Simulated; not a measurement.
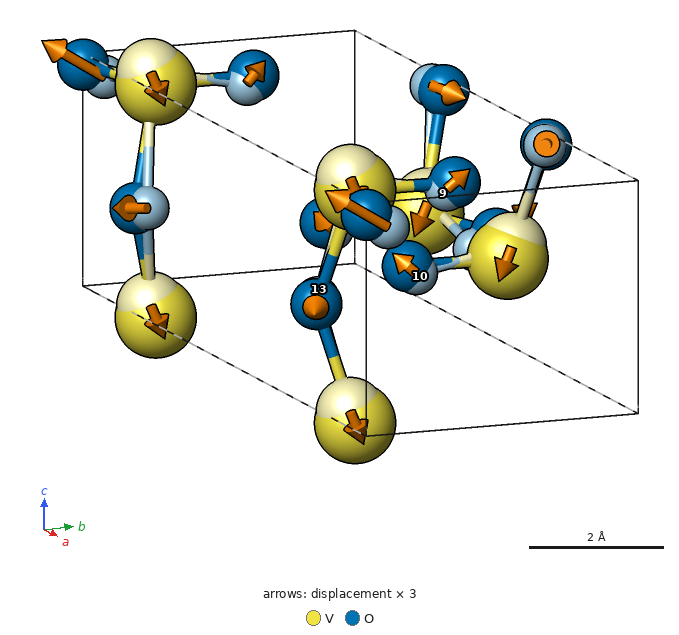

A relaxation of crystalline V2O5 (set up in Pmn2_1). The starting structure is drawn faded, the final one solid; orange arrows show the displacements, 3 times their true length.

The picture is a ball-and-stick view of the cell of the calculation, seen slightly off an axis.

Computed with DFT, PBE, plane-wave PAW, default files, scalar-relativistic, frozen cores. Set-up: plane-wave cutoff 420 eV; k-point mesh 2 × 5 × 6; occupations fermi dirac; smearing width 0.02 eV; no spin polarisation; potentials kind: paw, frozen_core: stored; atoms relaxed in a fixed cell; force threshold 0.02 eV/Å; at most 60 steps.

> Atoms of which element are displaced furthest, and by how much?

Oxygen: up to 0.40 Å, against 0.19 Å for vanadium.

> What happened in the run?

The largest moves, 0.40 Å, are those of O atoms. Largest moves by element: O 0.40 Å, V 0.19 Å. The lattice vectors keep their values. Among the contacts that change: O–V 1.840 → 2.032 Å, O–V 2.033 → 1.878 Å, O–V 1.767 → 1.878 Å, O–V 1.748 → 1.776 Å. Bond angles that change, for instance: O–V–O 122.0° → 97.0°, O–V–O 88.3° → 104.9°, O–V–O 90.1° → 104.5°. The space group (tolerance 0.01 Å) goes from Pmn2_1 (No. 31) to Pmmn (No. 59). The energy falls by 288 meV per atom in 6 geometry steps. Largest force component: 3.4 eV/Å at the start, 0.003 eV/Å at the end.

Time and hardware: the run behind this (14 atoms in its input) needed 1.9 min on one thread of Intel Xeon Platinum 8488C (Sapphire Rapids), with a peak memory of 0.62 GiB. The command was `dft run input.yaml --threads 1 --pin off --max-ram 3072MiB --backend cpu --events-out ev --progress --plain --runs-dir out`. The host was shared with other jobs. The program was a development build.
